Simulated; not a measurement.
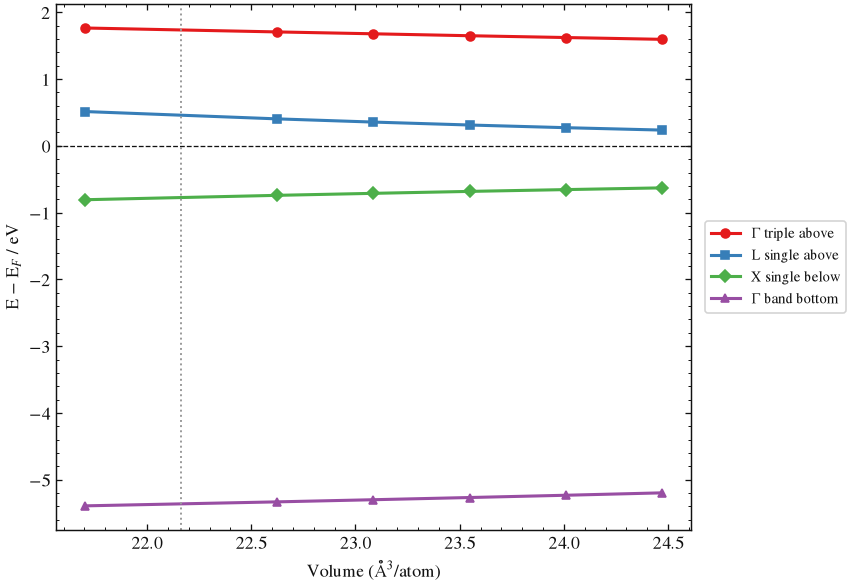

Levels at named k points against volume, from the Fermi level of each run. Each is named by its point, its degeneracy (spin aside) and its side of the Fermi level at the middle volume, where it is the nearest level on that side; the band bottom is the lowest valence level above the core-like shells. One run is left out (dotted line).

System: fcc Sc, space group Fm-3m (No. 225), 1 atom in the primitive cell. The cell is scaled at fixed shape and fractional positions; at the middle volume, cubic a = 4.520 Å. Computed with an electronic-structure code: PBE, built-in PAW, no spin polarisation, no spin-orbit coupling, 10×10×10 k mesh, 420 eV cutoff, Fermi-Dirac smearing of 0.05 eV.

```csv
volume,Γ triple above (eV),L single above (eV),X single below (eV),Γ band bottom (eV)
21.70 Å³/atom,1.76,0.51,−0.81,−5.39
22.62 Å³/atom,1.71,0.40,−0.74,−5.33
23.09 Å³/atom,1.68,0.36,−0.71,−5.30
23.55 Å³/atom,1.65,0.31,−0.68,−5.27
24.01 Å³/atom,1.62,0.27,−0.66,−5.23
24.47 Å³/atom,1.59,0.24,−0.63,−5.20
```

### Estimate the levels at 22.16 Å³/atom.

Fits against the logarithm of the volume give +1.74 eV for Γ triple above, +0.46 eV for L single above, −0.77 eV for X single below and −5.36 eV for Γ band bottom. The run gives +1.74, +0.46, −0.77 and −5.36 eV; the largest miss is under 0.01 eV.

### How does the occupied bandwidth scale with volume?

The Fermi level lies 5.39 eV above the band bottom at the smallest volume and 5.20 eV at the largest, a power law of about V^−0.31.

This isn't the form of Sc at room conditions, which is hcp. With so many states at the Fermi level a magnetic or distorted state may lie lower. The Fermi level is that of this mesh and smearing. The pressure runs from 8 to 0 GPa along the series.

Cost: 7 timed runs behind this (PBE single point) took 0.84 to 1.2 s of wall time each (median 1.1 s), on one thread of Intel Xeon at 2.3 GHz. Launch command: `dft run input.yaml --threads 1 --pin off --max-ram 3584MiB --backend cpu --events-out ev --progress --plain --runs-dir out`. The hosts were shared, and the program was a development build.
